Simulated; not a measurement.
**Geometry relaxation, with input and output: Se (part 1 of 2)**

Se (P3₁21, 3 atoms in the cell), computed with DFT PBEsol, scalar-relativistic, plane waves, PAW, no spin polarisation.

The structure derives from an entry of the Crystallography Open Database. It belongs to a series of runs on one base structure; here: relaxed at 40 GPa. Figures and captions count atoms from 1; the log counts them from 0 in places.

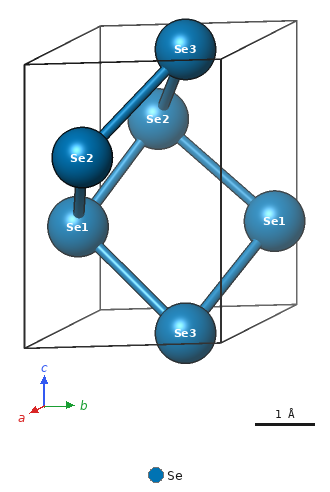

Figure 1. The structure as given in the input (ball-and-stick view of the cell of the calculation, seen slightly off an axis; atoms are numbered from 1 in the order of the input). An atom can appear more than once, as a periodic image. Near neighbours in the periodic cell (some may lie outside the picture): Se has 6 Se at 2.41 to 2.67 Å.

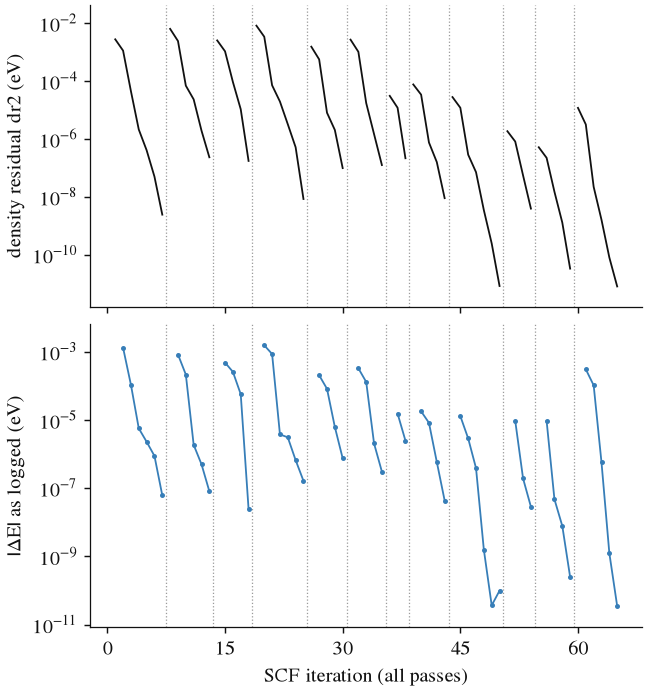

Figure 2. Convergence of the self-consistent field: density residual dr2 and size of the energy change against the SCF iteration. The dotted lines part the SCF passes of the relaxation: geometry steps, rejected trials and re-solves on a re-selected basis. The 12 passes take 3 to 7 iterations each, 65 in all.

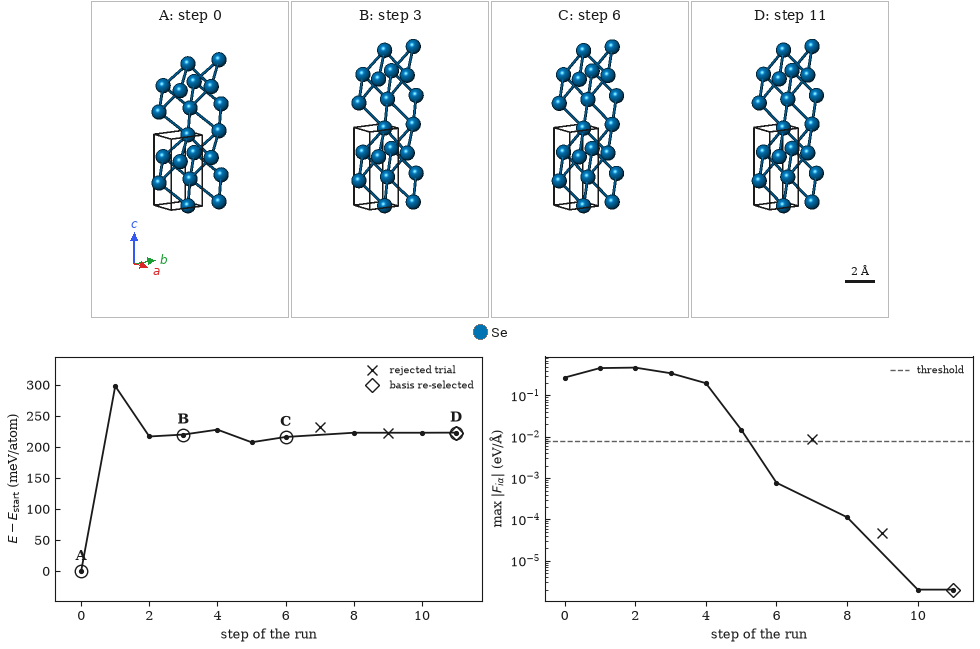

Figure 3. Frames of the relaxation (ball-and-stick view of the cell of the calculation, repeated 1 × 2 × 2, seen slightly off an axis) above the curves, on which the letters mark them (the first geometry is step 0 here and step 1 in the log).

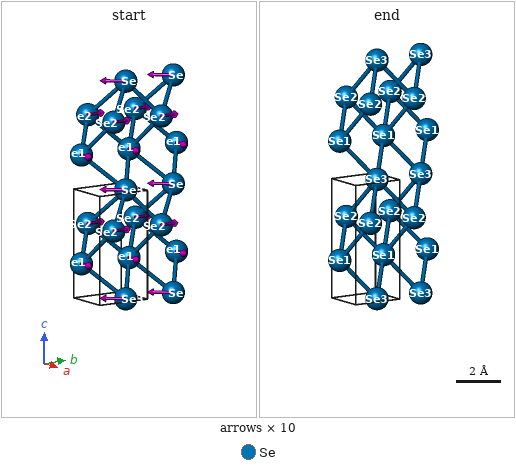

Figure 4. Before (left) and after (right) the relaxation, at one scale (ball-and-stick view of the cell of the calculation, repeated 1 × 2 × 2, seen slightly off an axis). The pink arrows give the displacements (without the part carried along by the change of the cell), magnified 10 times. The largest moves relative to the cell, 0.12 Å, are those of Se1, Se2 and Se3. The drawn cell changes as follows: a = b 3.408 → 3.137 Å (−8.0 %), c 4.991 → 5.470 Å (+9.6 %); the volume changes by −7.2 %. Among the contacts that change: Se1–Se2 2.405 → 2.570 Å. Among the angles that change: Se2–Se1–Se3 89.2° → 104.8°, Se2–Se1–Se3 94.6° → 104.8°, Se2–Se1–Se2 84.1° → 75.2°. The space group (tolerance 0.01 Å) goes from P3_121 (No. 152) to R-3m (No. 166). Over 10 geometry steps the energy rises by 223 meV per atom. The largest force component goes from 0.27 to under 0.0001 eV/Å. Pressure: 34.78 GPa at the start and 40.00 GPa at the end. The line search rejected the trial steps at points 7, 9 (counted from 0) and went back. A last SCF at the same geometry on a re-selected plane-wave basis shifts the energy by +0.2 meV per atom. (Atoms are counted from 1 in the order of the input.)

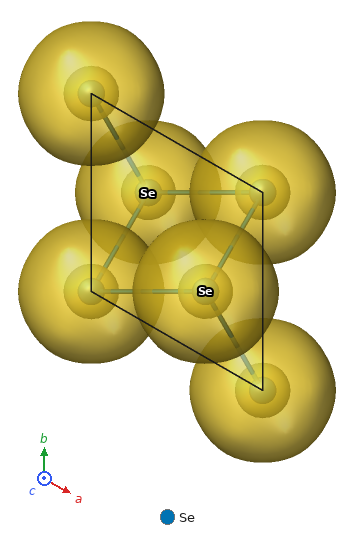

Figure 5. Isosurface of the ELF at 0.55 (yellow), seen along the c axis. Core shells and regions of very low density are left out. Sticks mark near contacts. The outline is the cell set on symmetry axes. Profiles from the grid: Se–Se (2.57 Å): the ELF peaks at about 0.75 between the atoms. Core electrons are frozen (PAW), so the fields are smoothed inside the atomic spheres.

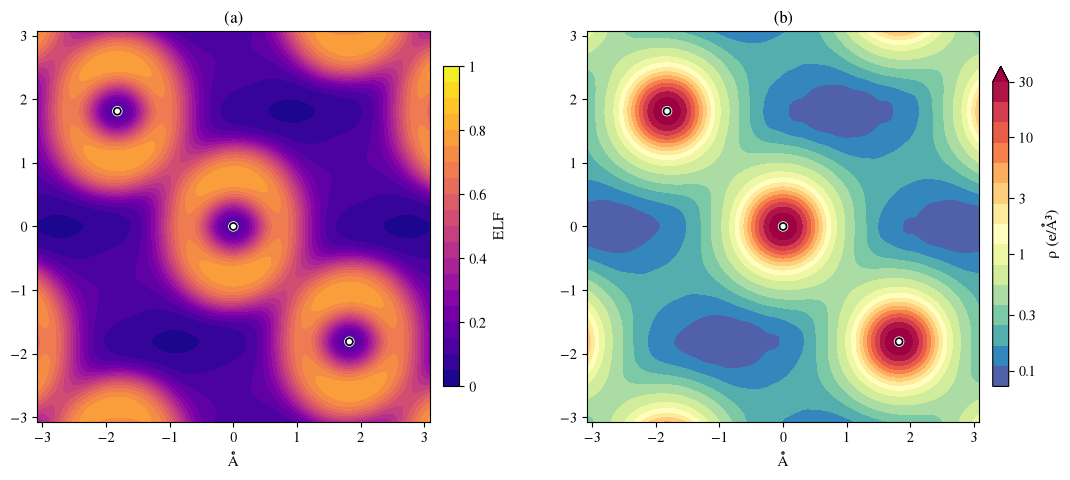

Figure 6. (a) electron localisation function; (b) valence pseudo-density on the (110) plane of the conventional cell. Circles mark the nuclei in the plane (Se). Se–Se (2.57 Å): the density is about 0.46 e/Å³ at the midpoint; the ELF peaks at about 0.75 between the atoms. Away from the nuclei the density in this plane falls to 0.07 e/Å³ at its lowest.

These pictures come from the run below.

**The input**
```yaml
crystal:
  lattice:
    - [3.4083683398, 0.0, 0.0]
    - [-1.7041841699, 2.9517335677, 0.0]
    - [0.0, 0.0, 4.9912001843]
  atoms:
    - { symbol: Se, position: [0.2942483485, 0.0, 0.3333333333] }
    - { symbol: Se, position: [0.0, 0.2942483485, 0.6666666667] }
    - { symbol: Se, position: [0.7057516515, 0.7057516515, 0.0] }
basis:
  ecutwfc: 420
kpoints:
  mp_grid: { grid: [12, 12, 8] }
hamiltonian:
  xc: pbesol
scf:
  occupations: { method: gaussian, width: 0.1 }
output:
  forces: true
  stress: true
  eigenvalues: true
  write_density: true
  write_potential: true
  elf: true
  volumetric_format: npy
relax:
  adjacent_minimum: "off"
  f_tol: 0.008
  max_steps: 50
  cell: { stress_tol: 0.08, p_target: 40.0 }
```

Launched with:
```bash
dft run input.yaml --threads 1 --pin off --max-ram 2560MiB --backend cpu --events-out ev --progress --plain --runs-dir out
```

**The program's output**
```
Engine: dft, aarch64-unknown-linux-gnu
Pseudopotentials: kind: paw
Pseudopotential: Se, paw, valence charge 16, recommended cutoff 420 eV (normal), Se.paw
Functional definition: PBEsol
  exchange = pbesol_x
  correlation = pbesol_c
Crystal: 3 atoms, lattice volume = 50.214 Å³
Basis set: ecut = 420 eV, 977 PW (Γ), exchange–correlation on 48×48×72 points (8 copies of the dense FFT grid, shifted against one another)
Bands: 29, of which v1, the nominal top of the filled ones, is band 24 counted from 1 (23 counted from 0)
Symmetry: 6 space group operations
Space group: P3121 (ITA 152), of the structure as read, at distance tolerance 3.7e-5 Å
k-points: 131 of 1152 (time reversal used)
Non-local potential: Se, projectors of the file, l = 0: 2, l = 1: 2, l = 2: 3, l = 3: 1
PAW form: soft (Blöchl's): semilocal exchange-correlation on the pseudo side does not see the compensation charge
PAW frozen core: Se, regenerated for the run's functional, and the local potential with it (the file was generated under x = pbe(κ = 0.804, μ = 0.2195149727645171), c = pbe(β = 0.06672455060314922))
PAW one-centre angular grid: Se, 590 points (default); XC on 64 Gauss nodes
Initial density: superposition of atomic densities (neutral atoms: chi_scale 0, normalization atom), corrected by the library's trained network
Initial wavefunctions: pseudopotential atomic-orbital guess
Functional: x = pbesol(κ = 0.804, μ = 0.12345679012345678), c = pbesol(β = 0.046)
SCF iter   1: F=—  HF=-16271.146220 eV  |F-HF|=—  |Δ(HF+E_count)|=         —  Δρ=3.38e-3  dr2=2.73e-3  ethr=1.77e-3  ⟨swp⟩=5.3  Hψ=15348  notcnv=0
preconditioner: auto → Kerker (q_TF=auto, 2.708 Å⁻¹)  [metal: Δε(μ)=0.083 eV  Ē_g=11.733 eV  σ=0.100 eV  W_gap=0.38  n_scr=22 (ndim 8)  ℏωp=22.2 eV  f_vac=0.000  D(μ)=0.24/eV (n_scr^D=0)]
SCF iter   2: F=—  HF=-16271.144916 eV  |F-HF|=—  |Δ(HF+E_count)|=   1.30e-3  Δρ=2.11e-3  dr2=1.11e-3  ethr=5.70e-6  ⟨swp⟩=2.4  Hψ=8056  notcnv=0
SCF iter   3: F=—  HF=-16271.144809 eV  |F-HF|=—  |Δ(HF+E_count)|=   1.07e-4  Δρ=3.58e-4  dr2=4.42e-5  ethr=2.32e-6  ⟨swp⟩=2.7  Hψ=6914  notcnv=0
SCF iter   4: F=—  HF=-16271.144814 eV  |F-HF|=—  |Δ(HF+E_count)|=   5.64e-6  Δρ=6.73e-5  dr2=2.10e-6  ethr=9.21e-8  ⟨swp⟩=2.0  Hψ=6823  notcnv=0
SCF iter   5: F=—  HF=-16271.144812 eV  |F-HF|=—  |Δ(HF+E_count)|=   2.28e-6  Δρ=3.55e-5  dr2=4.04e-7  ethr=4.38e-9  ⟨swp⟩=3.3  Hψ=8163  notcnv=0
SCF iter   6: F=—  HF=-16271.144811 eV  |F-HF|=—  |Δ(HF+E_count)|=   8.77e-7  Δρ=1.13e-5  dr2=4.95e-8  ethr=2.08e-10  ⟨swp⟩=12.6  Hψ=36981  notcnv=0
SCF iter   7: F=-16271.144811 eV  HF=-16271.144811 eV  |F-HF|=2.35e-9  |Δ(HF+E_count)|=   6.11e-8  Δρ=2.27e-6  dr2=2.40e-9  ethr=1.03e-10  ⟨swp⟩=9.1  Hψ=27107  notcnv=0
SCF 1 converged in 7 iterations: F = -16271.144811 eV  dr2 = 2.40e-9
  greatest PAW one-centre occupation: 1.000 electrons in one spin orbital (limit 2), on the Se atom at site 0 (counted from 0), in its partial waves of l = 2
relax step   1: F+E_penalty+E_count = -16271.14481119 eV  Δ(F+E_penalty+E_count) = +0.000e0 eV  max|allowed force component| = 2.715e-1 eV/Å  Δτ_max = 0.0000 Å  P = +34.778 GPa  Ω = 50.214 Å³  (7 SCF iters, dr2 threshold 1.00e-7 eV, accepted)
Crystal: 3 atoms, lattice volume = 46.382 Å³
Basis set: ecut = 420 eV, 929 PW (Γ), exchange–correlation on 48×48×72 points (8 copies of the dense FFT grid, shifted against one another)
Initial density: handed on by an earlier stage of this run
Initial wavefunctions: those handed on with the density
iter 1 solved again at ethr=1.28e-5 eV; its pass at ethr=3.10e-3 eV (dr2=6.17e-3 eV) is discarded
SCF iter   1: F=—  HF=-16270.251768 eV  |F-HF|=—  |Δ(HF+E_count)|=         —  Δρ=5.24e-3  dr2=6.26e-3  ethr=1.28e-5  ⟨swp⟩=1.9  Hψ=22552  notcnv=0
preconditioner: auto → Kerker (q_TF=auto, 2.744 Å⁻¹)  [metal: Δε(μ)=0.009 eV  Ē_g=12.102 eV  σ=0.100 eV  W_gap=0.05  n_scr=22 (ndim 8)  ℏωp=23.1 eV  f_vac=0.000  D(μ)=1.21/eV (n_scr^D=2)]
SCF iter   2: F=—  HF=-16270.250944 eV  |F-HF|=—  |Δ(HF+E_count)|=   8.24e-4  Δρ=3.16e-3  dr2=2.38e-3  ethr=1.28e-5  ⟨swp⟩=1.0  Hψ=3799  notcnv=0
SCF iter   3: F=—  HF=-16270.250731 eV  |F-HF|=—  |Δ(HF+E_count)|=   2.13e-4  Δρ=3.77e-4  dr2=6.84e-5  ethr=4.95e-6  ⟨swp⟩=2.0  Hψ=4963  notcnv=0
SCF iter   4: F=—  HF=-16270.250733 eV  |F-HF|=—  |Δ(HF+E_count)|=   1.85e-6  Δρ=2.27e-4  dr2=2.30e-5  ethr=1.42e-7  ⟨swp⟩=2.0  Hψ=6912  notcnv=0
SCF iter   5: F=—  HF=-16270.250734 eV  |F-HF|=—  |Δ(HF+E_count)|=   4.98e-7  Δρ=6.63e-5  dr2=1.91e-6  ethr=4.80e-8  ⟨swp⟩=2.8  Hψ=6615  notcnv=0
SCF iter   6: F=-16270.250734 eV  HF=-16270.250734 eV  |F-HF|=8.08e-8  |Δ(HF+E_count)|=   8.04e-8  Δρ=2.40e-5  dr2=2.30e-7  ethr=6.25e-10  ⟨swp⟩=10.0  Hψ=34025  notcnv=0
SCF 2 converged in 6 iterations: F = -16270.250734 eV  dr2 = 2.30e-7
  greatest PAW one-centre occupation: 1.000 electrons in one spin orbital (limit 2), on the Se atom at site 1 (counted from 0), in its partial waves of l = 2
relax step   2: F+E_penalty+E_count = -16270.25073375 eV  Δ(F+E_penalty+E_count) = +8.941e-1 eV  max|allowed force component| = 4.608e-1 eV/Å  Δτ_max = 0.0257 Å  P = +49.025 GPa  Ω = 46.382 Å³  energy of the carried Pulay correction = +6.823e-4 eV  (6 SCF iters, dr2 threshold 3.00e-7 eV, accepted)
Crystal: 3 atoms, lattice volume = 47.092 Å³
Basis set: ecut = 420 eV, 941 PW (Γ), exchange–correlation on 48×48×72 points (8 copies of the dense FFT grid, shifted against one another)
iter 1 solved again at ethr=5.13e-6 eV; its pass at ethr=3.10e-3 eV (dr2=2.46e-3 eV) is discarded
SCF iter   1: F=—  HF=-16270.495010 eV  |F-HF|=—  |Δ(HF+E_count)|=         —  Δρ=2.55e-3  dr2=2.50e-3  ethr=5.13e-6  ⟨swp⟩=2.0  Hψ=23881  notcnv=0
preconditioner: auto → Kerker (q_TF=auto, 2.737 Å⁻¹)  [metal: Δε(μ)=0.041 eV  Ē_g=11.947 eV  σ=0.100 eV  W_gap=0.22  n_scr=22 (ndim 8)  ℏωp=23.0 eV  f_vac=0.000  D(μ)=0.98/eV (n_scr^D=2)]
SCF iter   2: F=—  HF=-16270.494532 eV  |F-HF|=—  |Δ(HF+E_count)|=   4.78e-4  Δρ=1.58e-3  dr2=1.05e-3  ethr=5.13e-6  ⟨swp⟩=2.0  Hψ=6935  notcnv=0
SCF iter   3: F=—  HF=-16270.494276 eV  |F-HF|=—  |Δ(HF+E_count)|=   2.56e-4  Δρ=3.90e-4  dr2=9.21e-5  ethr=2.18e-6  ⟨swp⟩=2.0  Hψ=5852  notcnv=0
SCF iter   4: F=—  HF=-16270.494219 eV  |F-HF|=—  |Δ(HF+E_count)|=   5.67e-5  Δρ=1.72e-4  dr2=1.05e-5  ethr=1.92e-7  ⟨swp⟩=2.0  Hψ=6943  notcnv=0
SCF iter   5: F=-16270.494219 eV  HF=-16270.494219 eV  |F-HF|=8.83e-8  |Δ(HF+E_count)|=   2.44e-8  Δρ=2.30e-5  dr2=1.72e-7  ethr=6.25e-10  ⟨swp⟩=8.5  Hψ=33439  notcnv=0
SCF 3 converged in 5 iterations: F = -16270.494219 eV  dr2 = 1.72e-7
relax step   3: F+E_penalty+E_count = -16270.49421942 eV  Δ(F+E_penalty+E_count) = -2.435e-1 eV  max|allowed force component| = 4.735e-1 eV/Å  Δτ_max = 0.0008 Å  P = +43.229 GPa  Ω = 47.092 Å³  energy of the carried Pulay correction = +5.490e-4 eV  (5 SCF iters, dr2 threshold 3.00e-7 eV, accepted)
Crystal: 3 atoms, lattice volume = 46.799 Å³
Basis set: ecut = 420 eV, 895 PW (Γ), exchange–correlation on 48×48×72 points (8 copies of the dense FFT grid, shifted against one another)
iter 1 solved again at ethr=1.69e-5 eV; its pass at ethr=3.10e-3 eV (dr2=8.12e-3 eV) is discarded
SCF iter   1: F=—  HF=-16270.487371 eV  |F-HF|=—  |Δ(HF+E_count)|=         —  Δρ=5.14e-3  dr2=8.09e-3  ethr=1.69e-5  ⟨swp⟩=2.0  Hψ=23818  notcnv=0
preconditioner: auto → Kerker (q_TF=auto, 2.740 Å⁻¹)  [metal: Δε(μ)=0.007 eV  Ē_g=11.863 eV  σ=0.100 eV  W_gap=0.04  n_scr=22 (ndim 8)  ℏωp=23.0 eV  f_vac=0.000  D(μ)=1.22/eV (n_scr^D=2)]
SCF iter   2: F=—  HF=-16270.485843 eV  |F-HF|=—  |Δ(HF+E_count)|=   1.53e-3  Δρ=3.16e-3  dr2=3.35e-3  ethr=1.68e-5  ⟨swp⟩=1.0  Hψ=3799  notcnv=0
SCF iter   3: F=—  HF=-16270.484990 eV  |F-HF|=—  |Δ(HF+E_count)|=   8.53e-4  Δρ=4.31e-4  dr2=7.05e-5  ethr=6.97e-6  ⟨swp⟩=2.0  Hψ=5038  notcnv=0
SCF iter   4: F=—  HF=-16270.484987 eV  |F-HF|=—  |Δ(HF+E_count)|=   3.75e-6  Δρ=2.40e-4  dr2=1.93e-5  ethr=1.47e-7  ⟨swp⟩=2.0  Hψ=6950  notcnv=0
SCF iter   5: F=—  HF=-16270.484983 eV  |F-HF|=—  |Δ(HF+E_count)|=   3.07e-6  Δρ=7.82e-5  dr2=3.19e-6  ethr=4.02e-8  ⟨swp⟩=2.0  Hψ=6930  notcnv=0
SCF iter   6: F=—  HF=-16270.484983 eV  |F-HF|=—  |Δ(HF+E_count)|=   6.60e-7  Δρ=3.43e-5  dr2=5.11e-7  ethr=6.65e-9  ⟨swp⟩=2.0  Hψ=4942  notcnv=0
SCF iter   7: F=-16270.484983 eV  HF=-16270.484983 eV  |F-HF|=1.43e-9  |Δ(HF+E_count)|=   1.63e-7  Δρ=4.49e-6  dr2=8.33e-9  ethr=6.25e-10  ⟨swp⟩=11.0  Hψ=38172  notcnv=0
SCF 4 converged in 7 iterations: F = -16270.484983 eV  dr2 = 8.33e-9
  Residual-converged pass: ⟨swp⟩=1.0  Hψ=4329  notcnv=0  max |occ|·‖R‖ = 7.1e-9 eV (tolerance 1.0e-8 eV)  dr2=8.33e-9  dr2_onsite=1.75e-9  max |Δocc| = 2.5e-11
  greatest PAW one-centre occupation: 1.000 electrons in one spin orbital (limit 2), on the Se atom at site 2 (counted from 0), in its partial waves of l = 2
relax step   4: F+E_penalty+E_count = -16270.48498263 eV  Δ(F+E_penalty+E_count) = +9.237e-3 eV  max|allowed force component| = 3.465e-1 eV/Å  Δτ_max = 0.0263 Å  P = +39.888 GPa  Ω = 46.799 Å³  energy of the carried Pulay correction = +6.035e-4 eV  (7 SCF iters, dr2 threshold 3.00e-7 eV, accepted)
Crystal: 3 atoms, lattice volume = 46.614 Å³
iter 1 solved again at ethr=3.15e-6 eV; its pass at ethr=3.10e-3 eV (dr2=1.51e-3 eV) is discarded
SCF iter   1: F=—  HF=-16270.461524 eV  |F-HF|=—  |Δ(HF+E_count)|=         —  Δρ=2.49e-3  dr2=1.52e-3  ethr=3.15e-6  ⟨swp⟩=3.4  Hψ=23287  notcnv=0
preconditioner: auto → Kerker (q_TF=auto, 2.742 Å⁻¹)  [metal: Δε(μ)=0.014 eV  Ē_g=11.862 eV  σ=0.100 eV  W_gap=0.08  n_scr=22 (ndim 8)  ℏωp=23.1 eV  f_vac=0.000  D(μ)=1.18/eV (n_scr^D=2)]
SCF iter   2: F=—  HF=-16270.461321 eV  |F-HF|=—  |Δ(HF+E_count)|=   2.03e-4  Δρ=1.48e-3  dr2=5.53e-4  ethr=3.15e-6  ⟨swp⟩=1.0  Hψ=3799  notcnv=0
SCF iter   3: F=—  HF=-16270.461240 eV  |F-HF|=—  |Δ(HF+E_count)|=   8.13e-5  Δρ=1.54e-4  dr2=7.94e-6  ethr=1.15e-6  ⟨swp⟩=2.3  Hψ=5467  notcnv=0
SCF iter   4: F=—  HF=-16270.461234 eV  |F-HF|=—  |Δ(HF+E_count)|=   6.20e-6  Δρ=8.09e-5  dr2=2.02e-6  ethr=1.65e-8  ⟨swp⟩=2.1  Hψ=7174  notcnv=0
SCF iter   5: F=-16270.461233 eV  HF=-16270.461233 eV  |F-HF|=7.09e-11  |Δ(HF+E_count)|=   7.44e-7  Δρ=1.65e-5  dr2=9.74e-8  ethr=6.25e-10  ⟨swp⟩=8.2  Hψ=33062  notcnv=0
SCF 5 converged in 5 iterations: F = -16270.461233 eV  dr2 = 9.74e-8
relax step   5: F+E_penalty+E_count = -16270.46123297 eV  Δ(F+E_penalty+E_count) = +2.375e-2 eV  max|allowed force component| = 1.989e-1 eV/Å  Δτ_max = 0.0319 Å  P = +39.739 GPa  Ω = 46.614 Å³  energy of the carried Pulay correction = +6.383e-4 eV  (5 SCF iters, dr2 threshold 3.00e-7 eV, accepted)
Crystal: 3 atoms, lattice volume = 46.804 Å³
iter 1 solved again at ethr=5.66e-6 eV; its pass at ethr=3.10e-3 eV (dr2=2.72e-3 eV) is discarded
SCF iter   1: F=—  HF=-16270.522587 eV  |F-HF|=—  |Δ(HF+E_count)|=         —  Δρ=3.27e-3  dr2=2.66e-3  ethr=5.66e-6  ⟨swp⟩=2.1  Hψ=23185  notcnv=0
preconditioner: auto → Kerker (q_TF=auto, 2.740 Å⁻¹)  [metal: Δε(μ)=0.015 eV  Ē_g=11.858 eV  σ=0.100 eV  W_gap=0.08  n_scr=22 (ndim 8)  ℏωp=23.0 eV  f_vac=0.000  D(μ)=1.46/eV (n_scr^D=10)]
SCF iter   2: F=—  HF=-16270.522262 eV  |F-HF|=—  |Δ(HF+E_count)|=   3.25e-4  Δρ=1.98e-3  dr2=1.01e-3  ethr=5.54e-6  ⟨swp⟩=1.0  Hψ=3799  notcnv=0
SCF iter   3: F=—  HF=-16270.522132 eV  |F-HF|=—  |Δ(HF+E_count)|=   1.29e-4  Δρ=2.29e-4  dr2=1.71e-5  ethr=2.10e-6  ⟨swp⟩=2.2  Hψ=5358  notcnv=0
SCF iter   4: F=—  HF=-16270.522130 eV  |F-HF|=—  |Δ(HF+E_count)|=   2.03e-6  Δρ=6.81e-5  dr2=1.45e-6  ethr=3.55e-8  ⟨swp⟩=2.2  Hψ=6971  notcnv=0
SCF iter   5: F=-16270.522130 eV  HF=-16270.522130 eV  |F-HF|=6.69e-8  |Δ(HF+E_count)|=   3.02e-7  Δρ=1.85e-5  dr2=1.24e-7  ethr=6.25e-10  ⟨swp⟩=12.0  Hψ=39918  notcnv=0
SCF 6 converged in 5 iterations: F = -16270.522130 eV  dr2 = 1.24e-7
relax step   6: F+E_penalty+E_count = -16270.52213000 eV  Δ(F+E_penalty+E_count) = -6.090e-2 eV  max|allowed force component| = 1.492e-2 eV/Å  Δτ_max = 0.0446 Å  P = +39.655 GPa  Ω = 46.804 Å³  energy of the carried Pulay correction = +6.027e-4 eV  (5 SCF iters, dr2 threshold 3.00e-7 eV, accepted)
```

Run time: the run behind this (3 atoms in its input) took 4.3 min (wall time) on one thread of Arm Neoverse V1, with a peak memory of 0.41 GiB. The host was shared, so the time is rough. The program was a development build.
